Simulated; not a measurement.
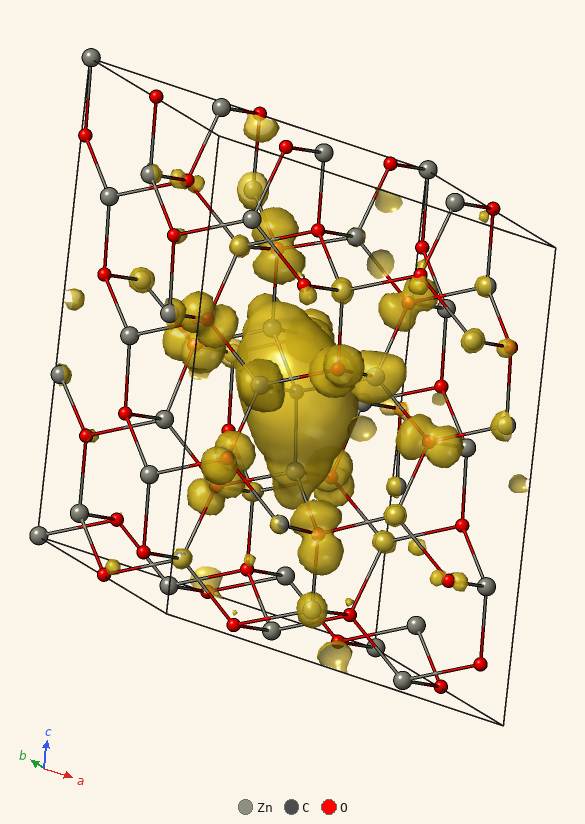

*C on an oxygen site in ZnO (64-site supercell, relaxed). Density of the Kohn–Sham states between −0.73 and −0.12 eV from the Fermi level (set midway between the highest filled and lowest empty level), scaled to one electron: yellow surface at 0.006 1/Å³, in the supercell (defect at the centre) seen slightly off an axis.*

Host space group P4_2/mnm; k mesh 2×2×2, Gaussian smearing of 0.05 eV; spin-polarised. The host cell comes from a database of computed structures, not from a measurement. Periodic copies of the defect are only 8.5 Å apart, so its states may overlap. The defect started at one place with small seeded moments; other sites and spin states weren't tried.

All numbers below come from DFT PBE, scalar-relativistic, plane waves, PAW.

Core electrons are frozen (PAW), so the fields are smoothed inside the atomic spheres.

> Describe this state.

The summed density of these states is localised: about 75 % of it stands above the even share that like atoms far from the site hold, and about 55 % lies on the five atoms within 2.1 Å of the site, out of 64. The largest shares are on the C atom at the site (35 %) and two Zn atoms 1.9 Å from the site (15 % together). Shares are sums over atomic cells sized by the Bader volumes. Projected on a minimal set of atomic orbitals, a measure other than the cells, its character is C 2p (45 %), O 2p (35 %) and Zn 3d (15 %). The window holds 3.6 one-electron states a cell. The perfect supercell's gap on this k mesh is 0.8 eV (semilocal functionals narrow gaps, and a coarse mesh can miss the band edges).

Run times: 5.3 min (state densities), 22 s (perfect supercell) and 4 min (neutral defect), on 8 threads of Arm Neoverse V1, on a shared host.
